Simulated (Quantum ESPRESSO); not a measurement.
## Single-point calculation, with input and output: SnO

The run: single-point calculation of SnO (4 atoms in the cell). Method and program: Kohn-Sham DFT of a periodic cell, PBE, SG15 PBE 1.2, no spin polarisation (Quantum ESPRESSO 7.5).

The structure derives from a Materials Project entry.

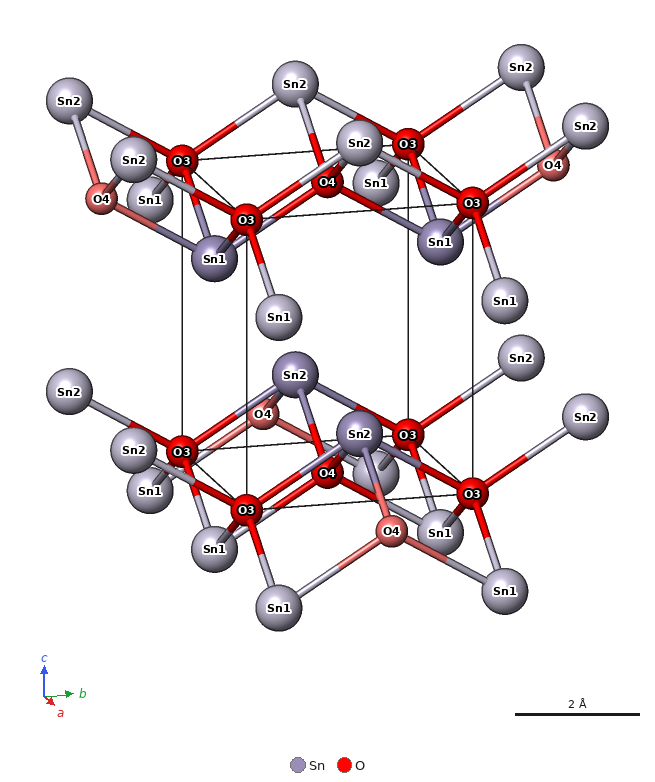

The input geometry (ball-and-stick view of the cell of the calculation, seen slightly off an axis; neighbours outside the cell are drawn fainter; atoms are numbered from 1 in the order of the input). Near neighbours in the crystal (not all of them lie inside the picture): Sn has 4 O at 2.23 Å; O has 4 Sn at 2.23 Å.

## Key numbers

| quantity | value |
| --- | --- |
| outcome | converged |
| space group (tolerance 0.01 Å) | P4/nmm (129) |
| electrons treated | 40 |
| free energy | −4153.4660 eV |
| Fermi energy | 11.799 eV |
| gap on the k-point mesh | 1.10 eV |
| pressure | 3.20 GPa |
| largest force (length of the vector) | 0.391 eV/Å |
| hardware | 2 threads of Arm Neoverse V1, 24 GiB of memory available, shared host |
| wall time | 11 s (CPU time 23 s) |
| peak memory | 0.2 GiB |

## Notes

Points of doubt noted for this run: coarse mesh.

## Input file
```
&CONTROL
  calculation = 'scf'
  prefix = 'pwscf'
  outdir = './tmp'
  pseudo_dir = './pseudo'
  tprnfor = .true.
  tstress = .true.
  disk_io = 'nowf'
/
&SYSTEM
  ibrav = 0
  nat = 4
  ntyp = 2
  ecutwfc = 88
  nbnd = 28
  occupations = 'smearing'
  smearing = 'fd'
  degauss = 0.00367493
/
&ELECTRONS
  conv_thr = 8d-10
  electron_maxstep = 120
  mixing_beta = 0.5
/
ATOMIC_SPECIES
Sn   118.7100 Sn_ONCV_PBE-1.2.upf
O     15.9990 O_ONCV_PBE-1.2.upf
CELL_PARAMETERS angstrom
   3.8136952200    0.0000000000    0.0000000000
   0.0000000000    3.8136952200    0.0000000000
   0.0000000000    0.0000000000    4.8869133000
ATOMIC_POSITIONS crystal
Sn     0.5000000000    0.0000000000    0.7646261400
Sn     0.0000000000    0.5000000000    0.2353738600
O      0.0000000000    0.0000000000    0.0000000000
O      0.5000000000    0.5000000000    0.0000000000
K_POINTS automatic
3 3 3 0 0 0
```

Run as:
```bash
OMP_NUM_THREADS=1 mpirun -n 2 pw.x -nk 2 -in pw.in > pw.out
```

## Log
```
This program is part of the open-source Quantum ESPRESSO suite
     for quantum simulation of materials; please cite
         "P. Giannozzi et al., J. Phys.:Condens. Matter 21 395502 (2009);
         "P. Giannozzi et al., J. Phys.:Condens. Matter 29 465901 (2017);
         "P. Giannozzi et al., J. Chem. Phys. 152 154105 (2020);
          URL
     in publications or presentations arising from this work. More details at

     Message from routine setup:
     using ibrav=0 with symmetry is DISCOURAGED, use correct ibrav instead

     K-points division:     npool     =       2
     Subspace diagonalization in iterative solution of the eigenvalue problem:
     a serial algorithm will be used

     G-vector sticks info
     --------------------
     sticks:   dense  smooth     PW     G-vecs:    dense   smooth      PW
     Sum        1457    1457    401                53479    53479    7733

     Using Slab Decomposition

     bravais-lattice index     =            0
     lattice parameter (alat)  =       7.2068  a.u.
     unit-cell volume          =     479.6486 (a.u.)^3
     number of atoms/cell      =            4
     number of atomic types    =            2
     number of electrons       =        40.00
     number of Kohn-Sham states=           28
     kinetic-energy cutoff     =      88.0000  Ry
     charge density cutoff     =     352.0000  Ry
     scf convergence threshold =      8.0E-10
     mixing beta               =       0.5000
     number of iterations used =            8  plain     mixing
     Exchange-correlation= PBE
                           (   1   4   3   4   0   0   0)

     celldm(1)=   7.206839  celldm(2)=   0.000000  celldm(3)=   0.000000
     celldm(4)=   0.000000  celldm(5)=   0.000000  celldm(6)=   0.000000

     crystal axes: (cart. coord. in units of alat)
               a(1) = (   1.000000   0.000000   0.000000 )
               a(2) = (   0.000000   1.000000   0.000000 )
               a(3) = (   0.000000   0.000000   1.281412 )

     reciprocal axes: (cart. coord. in units 2 pi/alat)
               b(1) = (  1.000000  0.000000  0.000000 )
               b(2) = (  0.000000  1.000000  0.000000 )
               b(3) = (  0.000000  0.000000  0.780389 )

     PseudoPot. # 1 for Sn read from file:
     Sn_ONCV_PBE-1.2.upf
     Pseudo is Norm-conserving, Zval = 14.0
     Generated using ONCVPSP code by D. R. Hamann
     Using radial grid of  602 points,  6 beta functions with:
                l(1) =   0
                l(2) =   0
                l(3) =   1
                l(4) =   1
                l(5) =   2
                l(6) =   2

     PseudoPot. # 2 for O  read from file:
     O_ONCV_PBE-1.2.upf
     Pseudo is Norm-conserving, Zval =  6.0
     Generated using ONCVPSP code by D. R. Hamann
     Using radial grid of  602 points,  4 beta functions with:
                l(1) =   0
                l(2) =   0
                l(3) =   1
                l(4) =   1

     atomic species   valence    mass     pseudopotential
     Sn               14.00   118.71000     Sn( 1.00)
     O                 6.00    15.99900     O ( 1.00)

     16 Sym. Ops., with inversion, found ( 8 have fractional translation)

   Cartesian axes

     site n.     atom                  positions (alat units)
         1        Sn     tau(   1) = (   0.5000000   0.0000000   0.9798008  )
         2        Sn     tau(   2) = (   0.0000000   0.5000000   0.3016108  )
         3        O      tau(   3) = (   0.0000000   0.0000000   0.0000000  )
         4        O      tau(   4) = (   0.5000000   0.5000000   0.0000000  )

     number of k points=     6  Fermi-Dirac smearing, width (Ry)=  0.0037
                       cart. coord. in units 2pi/alat
        k(    1) = (   0.0000000   0.0000000   0.0000000), wk =   0.0740741
        k(    2) = (   0.0000000   0.0000000   0.2601298), wk =   0.1481481
        k(    3) = (   0.0000000   0.3333333   0.0000000), wk =   0.2962963
        k(    4) = (   0.0000000   0.3333333   0.2601298), wk =   0.5925926
        k(    5) = (   0.3333333   0.3333333   0.0000000), wk =   0.2962963
        k(    6) = (   0.3333333   0.3333333   0.2601298), wk =   0.5925926

     Dense  grid:    53479 G-vectors     FFT dimensions: (  48,  48,  60)

     Initial potential from superposition of free atoms

     starting charge      39.8248, renormalised to      40.0000
     Starting wfcs are random

     Self-consistent Calculation

     iteration #  1     ecut=    88.00 Ry     beta= 0.50
     Davidson diagonalization with overlap
     ethr =  1.00E-02,  avg # of iterations =  9.0

     total energy              =    -304.92239308 Ry
     estimated scf accuracy    <       0.90319645 Ry

     iteration #  2     ecut=    88.00 Ry     beta= 0.50
     Davidson diagonalization with overlap
     ethr =  2.26E-03,  avg # of iterations =  2.0

     total energy              =    -305.14418162 Ry
     estimated scf accuracy    <       0.63608059 Ry

     iteration #  3     ecut=    88.00 Ry     beta= 0.50
     Davidson diagonalization with overlap
     ethr =  1.59E-03,  avg # of iterations =  2.0

     total energy              =    -305.27143652 Ry
     estimated scf accuracy    <       0.01672794 Ry

     iteration #  4     ecut=    88.00 Ry     beta= 0.50
     Davidson diagonalization with overlap
     ethr =  4.18E-05,  avg # of iterations =  2.7

     total energy              =    -305.27389191 Ry
     estimated scf accuracy    <       0.00216701 Ry

     iteration #  5     ecut=    88.00 Ry     beta= 0.50
     Davidson diagonalization with overlap
     ethr =  5.42E-06,  avg # of iterations =  2.7

     total energy              =    -305.27407539 Ry
     estimated scf accuracy    <       0.00025600 Ry

     iteration #  6     ecut=    88.00 Ry     beta= 0.50
     Davidson diagonalization with overlap
     ethr =  6.40E-07,  avg # of iterations =  2.0

     total energy              =    -305.27412000 Ry
     estimated scf accuracy    <       0.00000581 Ry

     iteration #  7     ecut=    88.00 Ry     beta= 0.50
     Davidson diagonalization with overlap
     ethr =  1.45E-08,  avg # of iterations =  2.2

     total energy              =    -305.27412162 Ry
     estimated scf accuracy    <       0.00000038 Ry

     iteration #  8     ecut=    88.00 Ry     beta= 0.50
     Davidson diagonalization with overlap
     ethr =  9.50E-10,  avg # of iterations =  2.0

     total energy              =    -305.27412173 Ry
     estimated scf accuracy    <       0.00000002 Ry

     iteration #  9     ecut=    88.00 Ry     beta= 0.50
     Davidson diagonalization with overlap
     ethr =  5.71E-11,  avg # of iterations =  2.7

     total energy              =    -305.27412173 Ry
     estimated scf accuracy    <          4.8E-09 Ry

     iteration # 10     ecut=    88.00 Ry     beta= 0.50
     Davidson diagonalization with overlap
     ethr =  1.21E-11,  avg # of iterations =  2.0

     End of self-consistent calculation

          k = 0.0000 0.0000 0.0000 (  6727 PWs)   bands (ev):

   -10.7668 -10.3413 -10.3413 -10.3402 -10.3066 -10.2952 -10.2534 -10.2443
   -10.2179 -10.2179  -8.9014  -6.2660   3.6233   4.6849   5.0482   5.0482
     7.8030   8.1141   8.1141  11.2817  13.3435  15.6013  15.9879  15.9879
    16.9680  16.9680  18.0541  18.5605

          k = 0.0000 0.0000 0.2601 (  6664 PWs)   bands (ev):

   -10.7560 -10.3511 -10.3220 -10.3220 -10.2970 -10.2829 -10.2630 -10.2559
   -10.2392 -10.2392  -8.8772  -6.2664   2.4058   5.1253   5.1253   6.9726
     7.7549   8.1023   8.1023  10.0736  12.9469  14.5629  14.5629  15.2999
    18.6117  18.8816  18.8816  19.2535

          k = 0.0000 0.3333 0.0000 (  6700 PWs)   bands (ev):

   -10.7133 -10.5104 -10.3241 -10.3210 -10.3137 -10.3017 -10.2631 -10.2590
   -10.2382 -10.2252  -8.1133  -6.8128   3.4836   4.4199   5.6264   5.7303
     6.9498   7.2471   7.7370  10.1210  14.0645  14.8548  16.2316  16.6343
    17.0145  17.3578  18.8617  21.6192

          k = 0.0000 0.3333 0.2601 (  6699 PWs)   bands (ev):

   -10.7140 -10.5285 -10.3398 -10.3227 -10.3090 -10.3040 -10.2488 -10.2479
   -10.2292 -10.2286  -8.0900  -6.8038   2.9761   4.7372   5.3858   5.7805
     6.8500   7.2513   8.7398  10.0095  13.1324  14.5760  15.6387  16.9170
    17.6264  18.0647  19.7261  21.6331

          k = 0.3333 0.3333 0.0000 (  6669 PWs)   bands (ev):

   -10.7168 -10.6329 -10.3188 -10.3156 -10.3131 -10.2940 -10.2342 -10.2313
   -10.2203 -10.2058  -7.6385  -6.9631   2.5637   3.1417   5.6715   6.4921
     7.5460   7.8718   8.6355  10.0354  12.3863  13.3370  15.6180  16.3145
    18.1556  18.3114  18.3502  19.4266

          k = 0.3333 0.3333 0.2601 (  6691 PWs)   bands (ev):

   -10.7072 -10.6260 -10.3239 -10.3096 -10.3039 -10.2943 -10.2432 -10.2339
   -10.2329 -10.2232  -7.6092  -6.9443   2.5497   3.2764   5.0203   6.2085
     7.6373   8.6369   8.7571   9.4165  13.3411  13.3857  15.0872  16.5392
    16.8275  18.4230  19.8737  20.5896

     the Fermi energy is    11.7993 ev

!    total energy              =    -305.27412173 Ry
     estimated scf accuracy    <          5.3E-10 Ry
     smearing contrib. (-TS)   =      -0.00000021 Ry
     internal energy E=F+TS    =    -305.27412152 Ry

     The total energy is F=E-TS. E is the sum of the following terms:
     one-electron contribution =    -101.99500133 Ry
     hartree contribution      =      74.44831578 Ry
     xc contribution           =     -43.60790558 Ry
     ewald contribution        =    -234.11953040 Ry

     convergence has been achieved in  10 iterations

     Forces acting on atoms (cartesian axes, Ry/au):

     atom    1 type  1   force =     0.00000000    0.00000000   -0.01520972
     atom    2 type  1   force =     0.00000000    0.00000000    0.01520972
     atom    3 type  2   force =     0.00000000    0.00000000    0.00000000
     atom    4 type  2   force =     0.00000000    0.00000000    0.00000000

     Total force =     0.021510     Total SCF correction =     0.000005

     Computing stress (Cartesian axis) and pressure

          total   stress  (Ry/bohr**3)                   (kbar)     P=       32.05
   0.00025369   0.00000000   0.00000000           37.32        0.00        0.00
   0.00000000   0.00025369   0.00000000            0.00       37.32        0.00
   0.00000000   0.00000000   0.00014619            0.00        0.00       21.51

=------------------------------------------------------------------------------=
   JOB DONE.
=------------------------------------------------------------------------------=
```

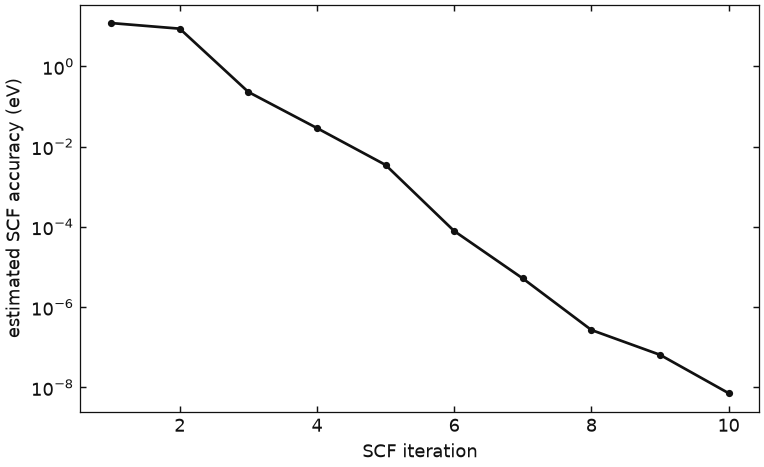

Convergence of the self-consistent field: estimated SCF accuracy against the iteration. The field takes 10 iterations in all.

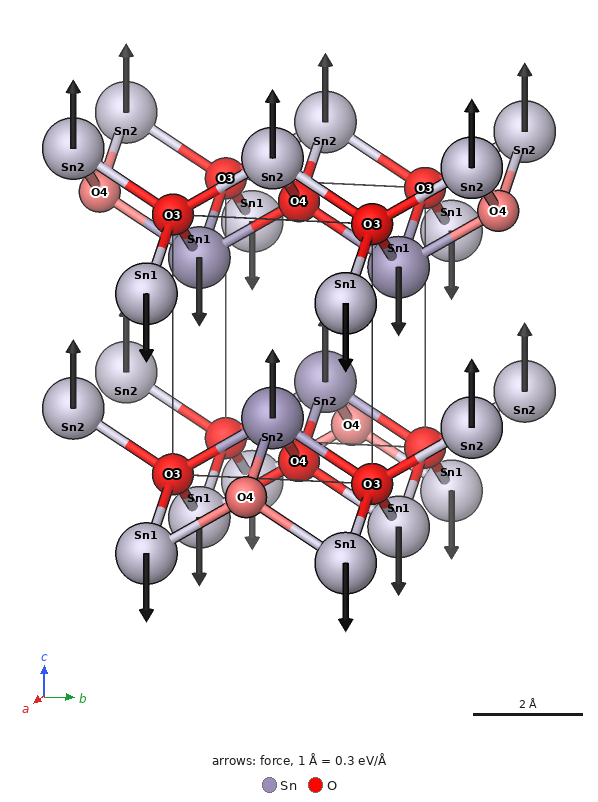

Forces on the atoms as black arrows (ball-and-stick view of the cell of the calculation, seen slightly off an axis; neighbours outside the cell are drawn fainter; atoms are numbered from 1 in the order of the input). The largest act on Sn1, Sn2 (0.39 eV/Å). The geometry is not a stationary point of this energy.
